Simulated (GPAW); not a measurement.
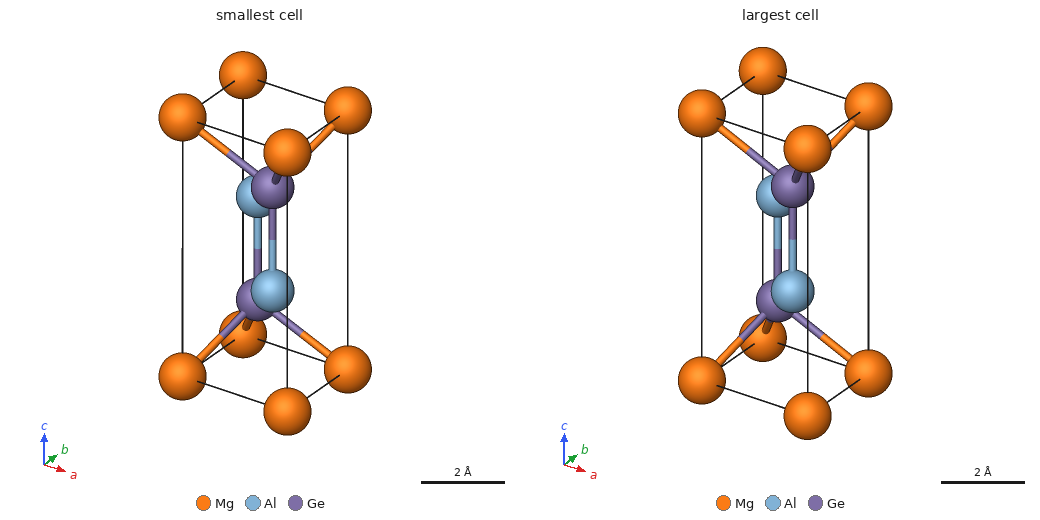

MgAl₂Ge₂, CaAl₂Si₂ type, space group P-3m1 (No. 164), relaxed (cell and atoms, zero pressure) with five choices of dispersion term on top of PBEsol; the smallest and the largest of the relaxed conventional cells are drawn to one scale (sticks follow a distance rule). The start was a structure listed in the Materials Project. It needn't be the stable form of this composition.

Alike in all runs: GPAW 26.7.0; functional PBEsol; potentials PAW data sets generated in the run's folder for this functional; cutoff 800 eV; k mesh 5 × 5 × 3 on the run's cell of 5 atoms; occupations fermi-dirac, width 0.05 eV; no spin polarisation; no spin-orbit coupling. All runs are metallic.

```tsv
level	volume (Å³/atom)	a (Å)	c (Å)
D3	19.43	4.084	6.726
D3(BJ)	?	?	?
D4	19.23	4.091	6.633
none	19.78	4.110	6.760
D3(BJ)-ATM	18.94	4.080	6.571
```

**What does D3(BJ) give?**

Volume 18.87 Å³/atom; a 4.077 Å; c 6.556 Å. That is the smallest volume of all.

**Order the levels by the relaxed volume, smallest first.**

D3(BJ) (18.87 Å³/atom), D3(BJ)-ATM (18.94 Å³/atom), D4 (19.23 Å³/atom), D3 (19.43 Å³/atom), none (19.78 Å³/atom). Rows within a few tenths of a per cent can't be told apart.

Caveat: later steps reuse the first step's grids; pairwise dispersion terms can overbind metals strongly.

Cost: 5 timed runs behind this (inputs of 5 atoms) needed 1.7 to 5.3 min of wall time each (median 3.9 min), on one thread of Arm Neoverse V2. For example: PBEsol+D3 cell relaxation, 1.7 min; PBEsol cell relaxation, 2.2 min; PBEsol+D3(BJ) cell relaxation, 4.4 min; PBEsol+D4 cell relaxation, 5.3 min. Each time covers all that its run computed. The hosts were shared with other jobs.
